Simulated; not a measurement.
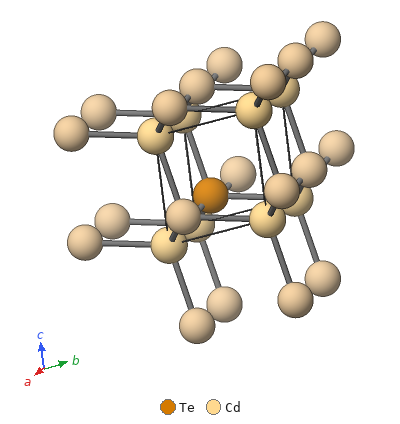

The crystal in a ball-and-stick representation, seen slightly off an axis. The simulation cell is drawn as a box. Every bond is drawn to its end, so some atoms lie outside the box, in fainter colours.

```yaml
crystal:
  lattice:
    - [0.00000, 3.14537, 3.14537]
    - [3.14537, 0.00000, 3.14537]
    - [3.14537, 3.14537, 0.00000]
  atoms:
    - { symbol: Te, position: [0.25000, 0.25000, 0.25000] }
    - { symbol: Cd, position: [0.00000, 0.00000, 0.00000] }
```

Results below were computed with an electronic-structure code, DFT, PAW plane waves, PBE; the settings were wavefunction cutoff 420 eV, k-grid 7×7×7, Fermi-Dirac smearing of 0.1 eV, no spin polarisation.

### What charge does Bader's analysis assign to each element?

Cd +0.48 e; Te -0.48 e.

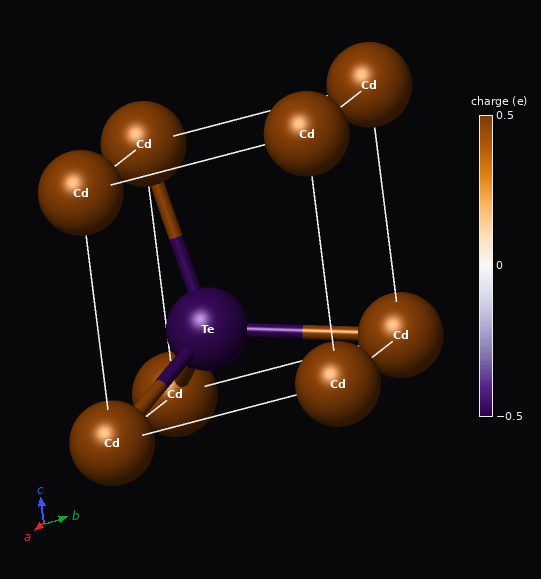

The atoms coloured by those charges.

The structure is a structure as deposited in the Crystallography Open Database, scaled to 94.5 % of the listed volume; no relaxation was done. It went into a calculation with the program.

At this level of theory the cell isn't at rest (compressed, at 8 GPa), so its distances can differ from those at equilibrium, the more so the softer the solid.

Run time: the run behind this (2 atoms in its input) took 24 s (wall time) on one thread (processor not recorded). The program was a development build.
